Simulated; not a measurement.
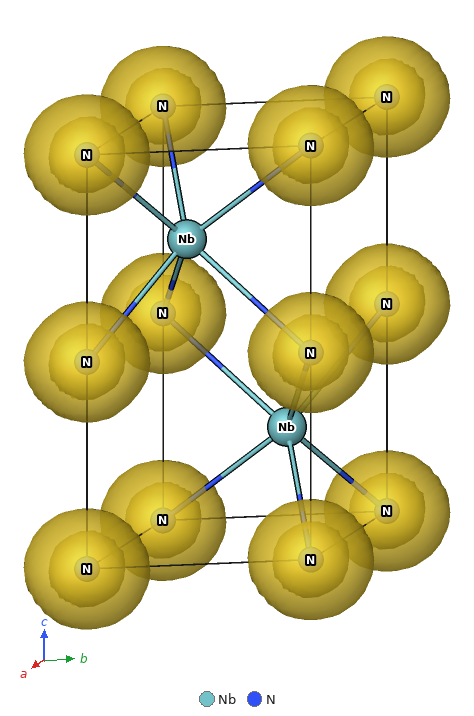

Figure 1: NbN. Isosurface of the electron localisation function at 0.75 (yellow), seen slightly off an axis. Core shells and regions of very low density are left out. Sticks mark near contacts.

Space group P6₃/mmc; computed pressure about −2 GPa in this cell.

Computed with an electronic-structure code, DFT r2SCAN, scalar-relativistic, plane waves, PAW.

Core electrons are frozen (PAW), and the valence fields are smoothed inside the atomic spheres.

What do the ELF domains correspond to?

At this value the surface marks out two regions wrapped around N (the valence shell of each), counted in one cell of 4 atoms. Any copies at cell faces, edges or corners count once. Along the contacts the grid gives the following. Nb–N (2.21 Å): the ELF peaks at about 0.80 in the valence shell of N, 0.7 Å from its nucleus, and is about 0.20 at the midpoint: no localised pair shows between them. Nb–Nb (2.98 Å): the ELF is about 0.25 at the midpoint; no localised pair shows between them.

Does the calculation make it a metal, or give it a gap?

It has no gap at the Fermi level in this calculation; for some compounds with open d or f shells that is a failure of the functional, or of the magnetic order tried, and not a property.

Which way does charge flow, and how much by Bader's partition?

Electrons move from Nb towards N. Bader charges: Nb +1.67 and N −1.67 e.

The r2SCAN single point behind this (4 atoms in its input) took 86 s (wall time) on one thread of Intel Xeon at 2.7 GHz, with a peak memory of 0.77 GiB. Launch command: `dft run input.yaml --threads 1 --pin off --max-ram 2560MiB --backend cpu --events-out ev --progress --plain --runs-dir out`. The host was shared, so the time is rough. The program was a development build.
